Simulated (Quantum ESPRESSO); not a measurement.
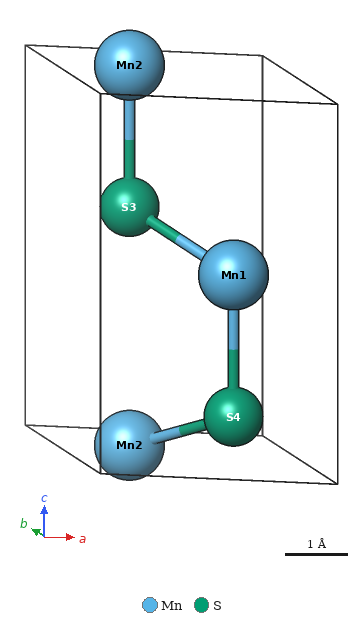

The structure as given in the input (ball-and-stick view of the cell of the calculation, seen slightly off an axis; atoms are numbered from 1 in the order of the input).

Electronic-structure run of MnS (part 1 of 3)

- system: MnS (P6₃mc, 4 atoms in the cell)
- method: Kohn-Sham DFT of a periodic cell, LDA, GBRV 1.5 LDA, spin-polarised (Quantum ESPRESSO 7.5)

The structure derives from a Materials Project entry.

Log
```
This program is part of the open-source Quantum ESPRESSO suite
     for quantum simulation of materials; please cite
         "P. Giannozzi et al., J. Phys.:Condens. Matter 21 395502 (2009);
         "P. Giannozzi et al., J. Phys.:Condens. Matter 29 465901 (2017);
         "P. Giannozzi et al., J. Chem. Phys. 152 154105 (2020);
          URL
     in publications or presentations arising from this work. More details at

     Message from routine setup:
     using ibrav=0 with symmetry is DISCOURAGED, use correct ibrav instead

     K-points division:     npool     =       2
     Subspace diagonalization in iterative solution of the eigenvalue problem:
     a serial algorithm will be used

     G-vector sticks info
     --------------------
     sticks:   dense  smooth     PW     G-vecs:    dense   smooth      PW
     Sum        1393     685    199                66865    23583    3825

     Using Slab Decomposition

     bravais-lattice index     =            0
     lattice parameter (alat)  =       8.0000  a.u.
     unit-cell volume          =     579.3888 (a.u.)^3
     number of atoms/cell      =            4
     number of atomic types    =            2
     number of electrons       =        42.00
     number of Kohn-Sham states=           33
     kinetic-energy cutoff     =      45.0000  Ry
     charge density cutoff     =     360.0000  Ry
     scf convergence threshold =      8.0E-10
     mixing beta               =       0.3000
     number of iterations used =            8  plain     mixing
     Exchange-correlation=  SLA  PZ   NOGX NOGC
                           (   1   1   0   0   0   0   0)

     celldm(1)=   8.000000  celldm(2)=   0.000000  celldm(3)=   0.000000
     celldm(4)=   0.000000  celldm(5)=   0.000000  celldm(6)=   0.000000

     crystal axes: (cart. coord. in units of alat)
               a(1) = (   0.933897   0.000000   0.000000 )
               a(2) = (  -0.466949   0.808779   0.000000 )
               a(3) = (   0.000000   0.000000   1.498205 )

     reciprocal axes: (cart. coord. in units 2 pi/alat)
               b(1) = (  1.070782  0.618216 -0.000000 )
               b(2) = (  0.000000  1.236432  0.000000 )
               b(3) = (  0.000000 -0.000000  0.667465 )

     PseudoPot. # 1 for Mn read from file:
     mn_lda_v1.5.uspp.F.UPF
     Pseudo is Ultrasoft + core correction, Zval = 15.0
     Generated by new atomic code, or converted to UPF format
     Using radial grid of  859 points,  6 beta functions with:
                l(1) =   0
                l(2) =   0
                l(3) =   1
                l(4) =   1
                l(5) =   2
                l(6) =   2
     Q(r) pseudized with  8 coefficients,  rinner =    0.950   0.950   0.950
                                                       0.950   0.950

     PseudoPot. # 2 for S  read from file:
     s_lda_v1.4.uspp.F.UPF
     Pseudo is Ultrasoft + core correction, Zval =  6.0
     Generated by new atomic code, or converted to UPF format
     Using radial grid of  907 points,  6 beta functions with:
                l(1) =   0
                l(2) =   0
                l(3) =   1
                l(4) =   1
                l(5) =   2
                l(6) =   2
     Q(r) pseudized with  8 coefficients,  rinner =    1.300   1.300   1.300
                                                       1.300   1.300

     atomic species   valence    mass     pseudopotential
     Mn               15.00    54.93800     Mn( 1.00)
     S                 6.00    32.06000     S ( 1.00)

     Starting magnetic structure
     atomic species   magnetization
     Mn              0.267
     S               0.000

     12 Sym. Ops. (no inversion) found ( 6 have fractional translation)

   Cartesian axes

     site n.     atom                  positions (alat units)
         1        Mn     tau(   1) = (   0.4669486   0.2695929   0.7473717  )
         2        Mn     tau(   2) = (  -0.0000000   0.5391858   1.4964744  )
         3        S      tau(   3) = (  -0.0000000   0.5391858   0.9381077  )
         4        S      tau(   4) = (   0.4669486   0.2695929   0.1890050  )

     number of k points=    30  Fermi-Dirac smearing, width (Ry)=  0.0037
                       cart. coord. in units 2pi/alat
        k(    1) = (   0.0000000   0.0000000   0.0000000), wk =   0.0039062
        k(    2) = (   0.0000000   0.0000000   0.1668663), wk =   0.0078125
        k(    3) = (   0.0000000   0.0000000  -0.3337326), wk =   0.0039062
        k(    4) = (   0.0000000   0.1545540   0.0000000), wk =   0.0234375
        k(    5) = (   0.0000000   0.1545540   0.1668663), wk =   0.0468750
        k(    6) = (   0.0000000   0.1545540  -0.3337326), wk =   0.0234375
        k(    7) = (   0.0000000   0.3091080   0.0000000), wk =   0.0234375
        k(    8) = (   0.0000000   0.3091080   0.1668663), wk =   0.0468750
        k(    9) = (   0.0000000   0.3091080  -0.3337326), wk =   0.0234375
        k(   10) = (   0.0000000   0.4636621   0.0000000), wk =   0.0234375
        k(   11) = (   0.0000000   0.4636621   0.1668663), wk =   0.0468750
        k(   12) = (   0.0000000   0.4636621  -0.3337326), wk =   0.0234375
        k(   13) = (   0.0000000  -0.6182161   0.0000000), wk =   0.0117188
        k(   14) = (   0.0000000  -0.6182161   0.1668663), wk =   0.0234375
        k(   15) = (   0.0000000  -0.6182161  -0.3337326), wk =   0.0117188
        k(   16) = (   0.1338477   0.2318310   0.0000000), wk =   0.0234375
        k(   17) = (   0.1338477   0.2318310   0.1668663), wk =   0.0468750
        k(   18) = (   0.1338477   0.2318310  -0.3337326), wk =   0.0234375
        k(   19) = (   0.1338477   0.3863851   0.0000000), wk =   0.0468750
        k(   20) = (   0.1338477   0.3863851   0.1668663), wk =   0.0937500
        k(   21) = (   0.1338477   0.3863851  -0.3337326), wk =   0.0468750
        k(   22) = (   0.1338477   0.5409391   0.0000000), wk =   0.0468750
        k(   23) = (   0.1338477   0.5409391   0.1668663), wk =   0.0937500
        k(   24) = (   0.1338477   0.5409391  -0.3337326), wk =   0.0468750
        k(   25) = (   0.2676954   0.4636621   0.0000000), wk =   0.0234375
        k(   26) = (   0.2676954   0.4636621   0.1668663), wk =   0.0468750
        k(   27) = (   0.2676954   0.4636621  -0.3337326), wk =   0.0234375
        k(   28) = (   0.2676954   0.6182161   0.0000000), wk =   0.0234375
        k(   29) = (   0.2676954   0.6182161   0.1668663), wk =   0.0468750
        k(   30) = (   0.2676954   0.6182161  -0.3337326), wk =   0.0234375

     Dense  grid:    66865 G-vectors     FFT dimensions: (  45,  45,  80)

     Smooth grid:    23583 G-vectors     FFT dimensions: (  32,  32,  54)

     Check: negative core charge=   -0.000010
     Generating pointlists ...
     new r_m :   0.2303 (alat units)  1.8426 (a.u.) for type    1
     new r_m :   0.2303 (alat units)  1.8426 (a.u.) for type    2

     Initial potential from superposition of free atoms

     starting charge      40.9998, renormalised to      42.0000
     Starting wfcs are   34 randomized atomic wfcs

     Self-consistent Calculation

     iteration #  1     ecut=    45.00 Ry     beta= 0.30
     Davidson diagonalization with overlap
     ethr =  1.00E-02,  avg # of iterations =  5.1

     total energy              =    -470.19293530 Ry
     estimated scf accuracy    <       1.50124993 Ry

     total magnetization       =     8.36 Bohr mag/cell
     absolute magnetization    =     8.36 Bohr mag/cell

     iteration #  2     ecut=    45.00 Ry     beta= 0.30
     Davidson diagonalization with overlap
     ethr =  3.57E-03,  avg # of iterations =  2.3

     total energy              =    -470.56147171 Ry
     estimated scf accuracy    <       0.17801597 Ry

     total magnetization       =     8.72 Bohr mag/cell
     absolute magnetization    =     8.72 Bohr mag/cell

     iteration #  3     ecut=    45.00 Ry     beta= 0.30
     Davidson diagonalization with overlap
     ethr =  4.24E-04,  avg # of iterations =  2.3

     total energy              =    -470.59382381 Ry
     estimated scf accuracy    <       0.02259616 Ry

     total magnetization       =     9.24 Bohr mag/cell
     absolute magnetization    =     9.24 Bohr mag/cell

     iteration #  4     ecut=    45.00 Ry     beta= 0.30
     Davidson diagonalization with overlap
     ethr =  5.38E-05,  avg # of iterations =  4.4

     negative rho (up, down):  0.000E+00 2.944E-04

     total energy              =    -470.59949033 Ry
     estimated scf accuracy    <       0.01102085 Ry

     total magnetization       =     9.33 Bohr mag/cell
     absolute magnetization    =     9.33 Bohr mag/cell

     iteration #  5     ecut=    45.00 Ry     beta= 0.30
     Davidson diagonalization with overlap
     ethr =  2.62E-05,  avg # of iterations =  1.7

     negative rho (up, down):  0.000E+00 3.572E-04

     total energy              =    -470.60088930 Ry
     estimated scf accuracy    <       0.00033984 Ry

     total magnetization       =     9.52 Bohr mag/cell
     absolute magnetization    =     9.52 Bohr mag/cell

     iteration #  6     ecut=    45.00 Ry     beta= 0.30
     Davidson diagonalization with overlap
     ethr =  8.09E-07,  avg # of iterations =  6.4

     negative rho (up, down):  0.000E+00 3.854E-04

     total energy              =    -470.60111115 Ry
     estimated scf accuracy    <       0.00014023 Ry

     total magnetization       =     9.57 Bohr mag/cell
     absolute magnetization    =     9.57 Bohr mag/cell

     iteration #  7     ecut=    45.00 Ry     beta= 0.30
     Davidson diagonalization with overlap
     ethr =  3.34E-07,  avg # of iterations =  1.4

     negative rho (up, down):  0.000E+00 4.052E-04

     total energy              =    -470.60114004 Ry
     estimated scf accuracy    <       0.00006418 Ry

     total magnetization       =     9.59 Bohr mag/cell
     absolute magnetization    =     9.59 Bohr mag/cell

     iteration #  8     ecut=    45.00 Ry     beta= 0.30
     Davidson diagonalization with overlap
     ethr =  1.53E-07,  avg # of iterations =  2.0

     negative rho (up, down):  0.000E+00 4.103E-04

     total energy              =    -470.60115101 Ry
     estimated scf accuracy    <       0.00000694 Ry

     total magnetization       =     9.60 Bohr mag/cell
     absolute magnetization    =     9.60 Bohr mag/cell

     iteration #  9     ecut=    45.00 Ry     beta= 0.30
     Davidson diagonalization with overlap
     ethr =  1.65E-08,  avg # of iterations =  3.9

     negative rho (up, down):  0.000E+00 4.113E-04

     total energy              =    -470.60115345 Ry
     estimated scf accuracy    <       0.00000305 Ry

     total magnetization       =     9.61 Bohr mag/cell
     absolute magnetization    =     9.61 Bohr mag/cell

     iteration # 10     ecut=    45.00 Ry     beta= 0.30
     Davidson diagonalization with overlap
     ethr =  7.25E-09,  avg # of iterations =  2.0

     negative rho (up, down):  0.000E+00 4.134E-04

     total energy              =    -470.60115383 Ry
     estimated scf accuracy    <       0.00000047 Ry

     total magnetization       =     9.61 Bohr mag/cell
     absolute magnetization    =     9.61 Bohr mag/cell

     iteration # 11     ecut=    45.00 Ry     beta= 0.30
     Davidson diagonalization with overlap
     ethr =  1.11E-09,  avg # of iterations =  3.1

     negative rho (up, down):  0.000E+00 4.131E-04

     total energy              =    -470.60115401 Ry
     estimated scf accuracy    <       0.00000001 Ry

     total magnetization       =     9.61 Bohr mag/cell
     absolute magnetization    =     9.61 Bohr mag/cell

     iteration # 12     ecut=    45.00 Ry     beta= 0.30
     Davidson diagonalization with overlap
     ethr =  2.93E-11,  avg # of iterations =  4.7

     negative rho (up, down):  0.000E+00 4.130E-04

     Magnetic moment per site  (integrated on atomic sphere of radius R)
     atom   1 (R=0.230)  charge= 12.8609  magn=  3.9961
     atom   2 (R=0.230)  charge= 12.8609  magn=  3.9961
     atom   3 (R=0.230)  charge=  4.0185  magn=  0.1306
     atom   4 (R=0.230)  charge=  4.0185  magn=  0.1306

     End of self-consistent calculation

 ------ SPIN UP ------------

          k = 0.0000 0.0000 0.0000 (  2923 PWs)   bands (ev):

   -73.7452 -73.7450 -42.8494 -42.8494 -42.8486 -42.8486 -42.8344 -42.8301
    -6.6238  -5.8583   1.4926   2.5456   2.5880   2.5880   2.7567   2.7567
     4.2611   4.2611   4.5452   4.5452   4.6982   6.6914   6.6914   7.7178
     7.7914   7.7914   8.4327  10.0869  13.0770  13.0771  13.5671  14.2988
    14.6876

          k = 0.0000 0.0000 0.1669 (  2918 PWs)   bands (ev):

   -73.7452 -73.7450 -42.8492 -42.8492 -42.8487 -42.8487 -42.8338 -42.8307
    -6.5224  -5.9826   1.6085   2.3496   2.6013   2.6013   2.7192   2.7192
     4.3164   4.3164   4.5208   4.5208   5.0687   6.8345   6.8345   6.9507
     7.6125   7.6125   9.2897  10.1012  13.1116  13.1333  13.1333  13.9500
    14.0855

          k = 0.0000 0.0000-0.3337 (  2918 PWs)   bands (ev):

   -73.7451 -73.7451 -42.8489 -42.8489 -42.8489 -42.8489 -42.8323 -42.8323
    -6.2638  -6.2638   1.9405   1.9405   2.6484   2.6484   2.6484   2.6484
     4.4333   4.4333   4.4333   4.4333   5.9536   5.9536   7.2062   7.2062
     7.2062   7.2062  10.0129  10.0129  13.1051  13.1051  13.4196  13.4196
    13.4196

          k = 0.0000 0.1546 0.0000 (  2928 PWs)   bands (ev):

   -73.7452 -73.7450 -42.8497 -42.8495 -42.8490 -42.8487 -42.8342 -42.8302
    -6.5411  -5.8191   1.6086   2.4336   2.5829   2.6199   2.6610   2.8020
     4.2081   4.2586   4.4846   4.5606   4.7534   6.2110   6.4722   7.1485
     7.5811   7.6599   9.1952  10.6664  12.6159  13.3318  13.7414  14.0301
    14.4514

          k = 0.0000 0.1546 0.1669 (  2937 PWs)   bands (ev):

   -73.7452 -73.7450 -42.8497 -42.8493 -42.8491 -42.8488 -42.8337 -42.8308
    -6.4442  -5.9347   1.6658   2.2489   2.6003   2.6353   2.6597   2.7625
     4.2778   4.3133   4.5158   4.5292   5.0715   6.3448   6.6300   6.7755
     7.3017   7.4678   9.7349  10.6901  12.7287  13.0677  13.3856  13.4117
    14.3072

          k = 0.0000 0.1546-0.3337 (  2938 PWs)   bands (ev):

   -73.7451 -73.7451 -42.8494 -42.8494 -42.8491 -42.8491 -42.8322 -42.8322
    -6.1988  -6.1988   1.9005   1.9005   2.6317   2.6317   2.6872   2.6872
     4.4204   4.4204   4.4322   4.4322   5.9540   5.9540   6.7391   6.7391
     7.0325   7.0325  10.5346  10.5346  12.5102  12.5102  13.7437  13.7755
    13.7775

          k = 0.0000 0.3091 0.0000 (  2946 PWs)   bands (ev):

   -73.7451 -73.7450 -42.8507 -42.8501 -42.8498 -42.8489 -42.8337 -42.8305
    -6.3226  -5.7309   1.8736   2.1625   2.3589   2.6904   2.6982   2.9211
     4.1000   4.2962   4.3730   4.5916   4.8807   5.4170   5.9837   6.3457
     7.1588   7.3219  10.1610  11.2119  12.2876  13.1877  13.6759  14.2198
    14.8407
```

The LDA band structure behind this (4 atoms in its input) took 3.1 min of wall time on 2 MPI ranks of Arm Neoverse V1. The host was shared, so the time is rough.
